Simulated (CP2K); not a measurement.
**AlAs: 6 runs along one coordinate**

System: AlAs (F-43m, 2 atoms in the cell).
Method: Kohn-Sham DFT of a periodic cell, LDA, GTH-PADE with UZH-TZVP basis, no spin polarisation (CP2K 2026.2).

The 6 runs differ only in the geometry, by an even scaling of the cell at fixed fractional positions. The structure derives from an entry of the Crystallography Open Database.

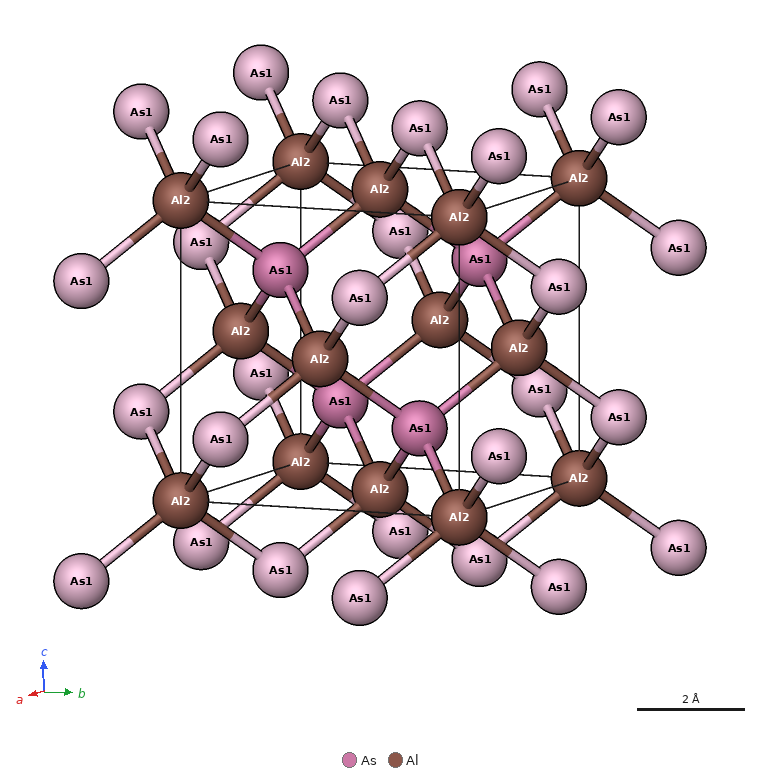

Figure 1. The structure of run 4 (ball-and-stick view of the cell 4 times as large as that of the calculation, set on its symmetry axes, seen slightly off an axis; neighbours outside the cell are drawn fainter; atoms are numbered from 1 in the order of the input).

### Input of run 4
```
&GLOBAL
  PROJECT alas_eos
  RUN_TYPE ENERGY_FORCE
  PRINT_LEVEL LOW
&END GLOBAL
&FORCE_EVAL
  METHOD QS
  STRESS_TENSOR ANALYTICAL
  &DFT
    BASIS_SET_FILE_NAME BASIS_MOLOPT_UZH
    POTENTIAL_FILE_NAME GTH_POTENTIALS
    WFN_RESTART_FILE_NAME previous-RESTART.kp
    &MGRID
      CUTOFF 450
      REL_CUTOFF 60
      NGRIDS 4
    &END MGRID
    &QS
      METHOD GPW
      EPS_DEFAULT 1.0E-9
    &END QS
    &KPOINTS
      SCHEME MONKHORST-PACK 8 8 8
      GAMMA_CENTERED T
      SYMMETRY T
      SYMMETRY_BACKEND SPGLIB
    &END KPOINTS
    &SCF
      SCF_GUESS RESTART
      EPS_SCF 1.0E-6
      MAX_SCF 100
      ADDED_MOS 10
      CHOLESKY OFF
      EPS_EIGVAL 1.0E-7
      &DIAGONALIZATION ON
        ALGORITHM STANDARD
      &END DIAGONALIZATION
      &MIXING ON
        METHOD BROYDEN_MIXING
        ALPHA 0.4
        BETA 1.5
        NBUFFER 8
      &END MIXING
      &SMEAR ON
        METHOD FERMI_DIRAC
        ELECTRONIC_TEMPERATURE 580.23
      &END SMEAR
    &END SCF
    &XC
      &XC_FUNCTIONAL
        &LDA_X
        &END LDA_X
        &LDA_C_PW
        &END LDA_C_PW
      &END XC_FUNCTIONAL
    &END XC
    &PRINT
      &KPOINTS ON
      &END KPOINTS
      &MULLIKEN ON
      &END MULLIKEN
      &MO ON
        ENERGIES T
        OCCUPATION_NUMBERS T
        &EACH
          QS_SCF 0
        &END EACH
        ADD_LAST NUMERIC
      &END MO
    &END PRINT
  &END DFT
  &SUBSYS
    &CELL
      A 4.0292993829 0.0000000000 0.0000000000
      B 2.0146496915 3.4894756251 0.0000000000
      C 2.0146496915 1.1631585417 3.2899091697
      PERIODIC XYZ
    &END CELL
    &COORD
      SCALED
      As  0.7500000000 0.7500000000 0.7500000000
      Al  0.0000000000 0.0000000000 0.0000000000
    &END COORD
    &KIND As
      BASIS_SET TZVP-MOLOPT-PBE-GTH-q5
      POTENTIAL GTH-PADE-q5
    &END KIND
    &KIND Al
      BASIS_SET TZVP-MOLOPT-PBE-GTH-q3
      POTENTIAL GTH-PADE-q3
    &END KIND
    &PRINT
      &ATOMIC_COORDINATES ON
      &END ATOMIC_COORDINATES
      &CELL ON
      &END CELL
      &SYMMETRY ON
      &END SYMMETRY
    &END PRINT
  &END SUBSYS
  &PRINT
    &FORCES ON
    &END FORCES
    &STRESS_TENSOR ON
    &END STRESS_TENSOR
  &END PRINT
&END FORCE_EVAL
```

Command:
```bash
OMP_NUM_THREADS=1 cp2k.psmp -i alas_eos.inp -o alas_eos.out
```

Run 5 differs from it as follows:
```diff
-      A 4.0292993829 0.0000000000 0.0000000000
-      B 2.0146496915 3.4894756251 0.0000000000
-      C 2.0146496915 1.1631585417 3.2899091697
+      A 4.0554643978 0.0000000000 0.0000000000
+      B 2.0277321989 3.5121351927 0.0000000000
+      C 2.0277321989 1.1707117309 3.3112728149
```

### Results, with one run withheld

| run | volume per atom (Å³) | free energy per atom, from the lowest run given (meV) | pressure (GPa) | gap on the mesh (eV) |
| --- | --- | --- | --- | --- |
| 1 | 21.314 | 9.03 | 3.36 | 1.30 |
| 2 | 21.768 | 2.11 | 1.57 | 1.34 |
| 3 | 22.221 | 0.00 | −0.05 | 1.37 |
| 4 | 23.128 | 8.32 | −2.80 | 1.44 |
| 5 | 23.582 | ? | ? | ? |
| 6 | 24.035 | 30.69 | −5.02 | 1.46 |

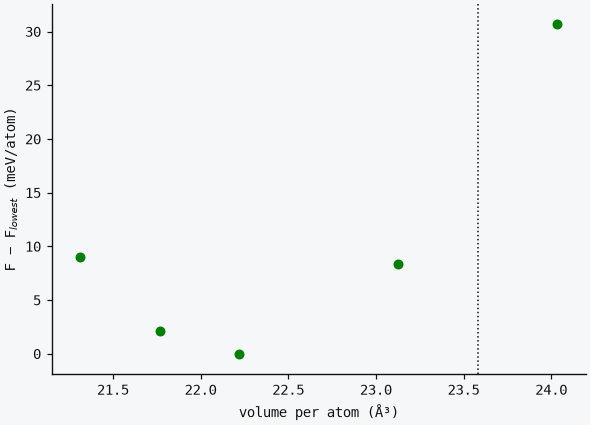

Figure 2. Free energy per atom of the runs given; the dotted line marks run 5.

Fit the runs given and predict run 5.

A cubic polynomial in V^(−2/3) (the Birch–Murnaghan form), fitted to the 5 runs given, misses them by under 0.01 meV per atom. With x = V^(−2/3) − 0.12563 Å⁻², it reads F = 0.64451 − 1370.7 x + 7.2834e+05 x² + 4.8718e+05 x³ (meV per atom). At run 5 it gives 17.94 meV per atom, and the run itself gives 17.93. The slope of the fit gives a pressure −dF/dV of −3.97 GPa there, and the run prints −3.97 GPa. The fit has its minimum at 22.208 Å³ per atom, where V d²F/dV² gives 75 GPa: the bulk modulus at this level, since symmetry fixes the shape and the positions. The gap on the mesh lies between 1.30 eV (run 1) and 1.47 eV (run 5); run 5 has 1.47 eV. These are gaps of this functional on this mesh, which can miss the band edges; they aren't the measured gap.

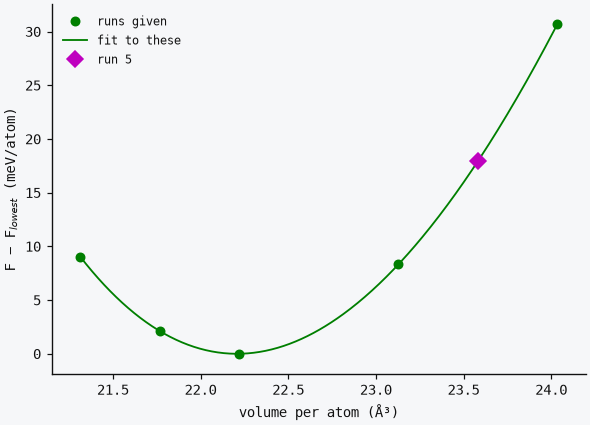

Figure 3. The fit and the withheld run.

### Some lines of the output (run 5)
```
[...]
  Step     Update method      Time    Convergence         Total energy    Change
  Fermi energy:                                                 0.14601834704389
  Total energy:                                                -8.50636324706034
  Total energy (extrapolated to T->0):                         -8.50636324688688
 MO| E(Fermi):            0.146018 a.u.          3.973361 eV
 MO| Band gap:            0.148681 a.u.          4.045806 eV
 MO| Band gap:            0.133913 a.u.          3.643961 eV
 MO| Band gap:            0.141138 a.u.          3.840553 eV
 MO| Band gap:            0.145424 a.u.          3.957193 eV
 MO| Band gap:            0.150947 a.u.          4.107478 eV
 MO| Band gap:            0.175144 a.u.          4.765913 eV
 MO| Band gap:            0.195448 a.u.          5.318413 eV
 MO| Band gap:            0.200412 a.u.          5.453489 eV
 MO| Band gap:            0.179798 a.u.          4.892547 eV
```

Timing: 6 timed runs behind this (LDA single point; inputs of 2 atoms) took 12 to 16 s of wall time each (median 13 s), on one thread of AMD EPYC 9R45 (Zen 5). The hosts were shared with other jobs, which can slow a run.
